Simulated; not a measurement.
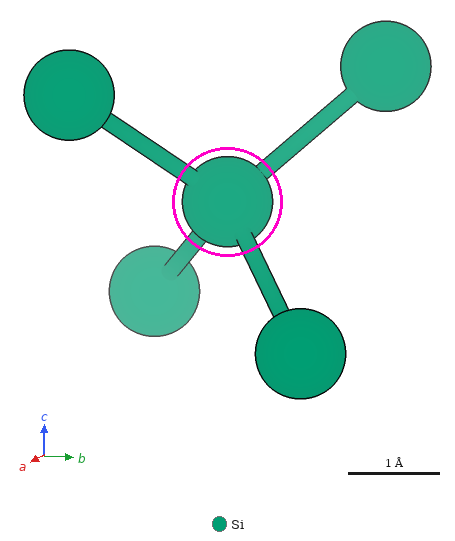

Perfect Si. The picture is a ball-and-stick view of the atoms within 3.8 Å of one point, seen slightly off an axis.

Method: DFT PBE, scalar-relativistic, plane waves, PAW. Set-up: plane-wave cutoff 420 eV; k-point mesh 2 × 2 × 2; occupations gaussian; smearing width 0.01 eV; collinear spin. The cell is small and the k-mesh coarse, so the numbers are rough. The axes drawn are those of the host's conventional cell.

A silicon atom is replaced by aluminium at the ringed place, in charge state 0. The supercell has 40 sites, and the atoms are relaxed at the host's cell.

### Predict the relaxed surroundings of the defect.

In the host the Si atom has 4 Si at 2.37 Å; the Al atom ends with 4 Si at 2.43 Å. Of the host's atoms, a silicon atom moves furthest from its site, by 0.07 Å. Relaxing the atoms from the host's sites lowers the energy by 0.11 eV. At a tolerance of 0.02 Å the relaxed supercell has space group I-4.

The relaxed defect, seen from the same direction:

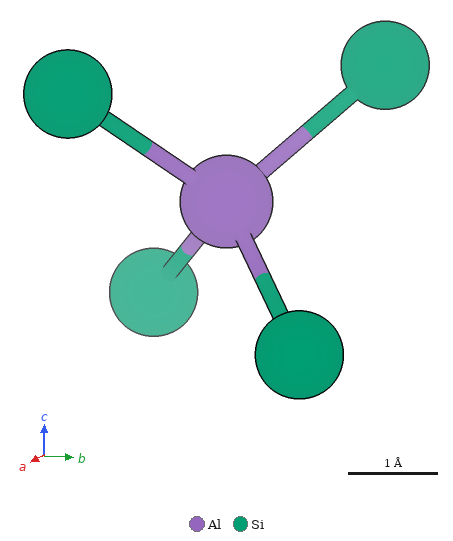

Wall times with 40 atoms in the input, where recorded: PBE single point, 10 s on 4 threads of Arm Neoverse V1; PBE relaxation, 1.8 min on 4 threads of Arm Neoverse N1. The times give a sense of scale, and aren't a controlled comparison. The machines were shared, so the times are rough. The program was a development build.
